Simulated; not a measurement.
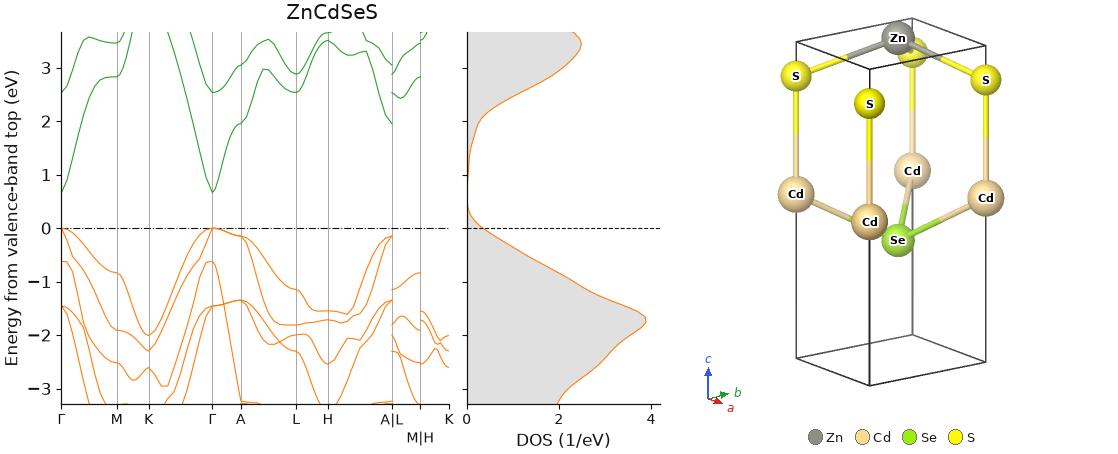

Band structure and density of states, beside the structure. Energies are counted from the top of the valence band. The DOS curve is built from the levels of the k mesh with Gaussians 0.55 eV wide, which also blur the band edges; ripples of that width can come from the mesh.

System: ZnCdSeS, space group P3m1, 4 atoms in the cell, relaxed with r2SCAN.

```xyz
4
Lattice="4.0429 0.0000 0.0000 -2.0215 3.5013 0.0000 0.0000 0.0000 6.7730" Properties=species:S:1:pos:R:3 pbc="T T T"
Zn    0.0000    2.3342    6.7084
Cd    0.0000    0.0000    3.5103
Se    0.0000    2.3342    2.3804
S     0.0000    0.0000    6.0402
```

Method: PBE, built-in PAW set, no spin polarisation, no spin-orbit coupling, 12×12×4 k mesh, 420 eV cutoff.

**Read off the fundamental gap and say whether it is direct.**

A semiconductor. The gap along this path is 0.66 eV and direct: both edges lie at Γ.

**Where is the tallest peak of the filled states in the window?**

Within the window shown, the tallest peak of the filled states lies 1.8 eV under the valence-band top, at about 3.9 states per eV and cell.

**How many bands meet at the valence-band top?**

Two bands meet at the valence-band top at Γ: it is doubly degenerate (spin aside).

Spin-orbit coupling is left out, which matters for Se. LDA, GGA and most meta-GGA functionals understate gaps. The cell comes from a database of computed structures, and whether it is the stable form of this composition wasn't checked.

Cost: the PBE band structure behind this (4 atoms in its input) took 18 s on 2 threads of Arm Neoverse V1. Launch command: `dft run input.yaml --threads 2 --pin off --max-ram 2211MiB --backend cpu --events-out ev --progress --plain --runs-dir out`. The host was shared, so the time is rough. The program was a development build.
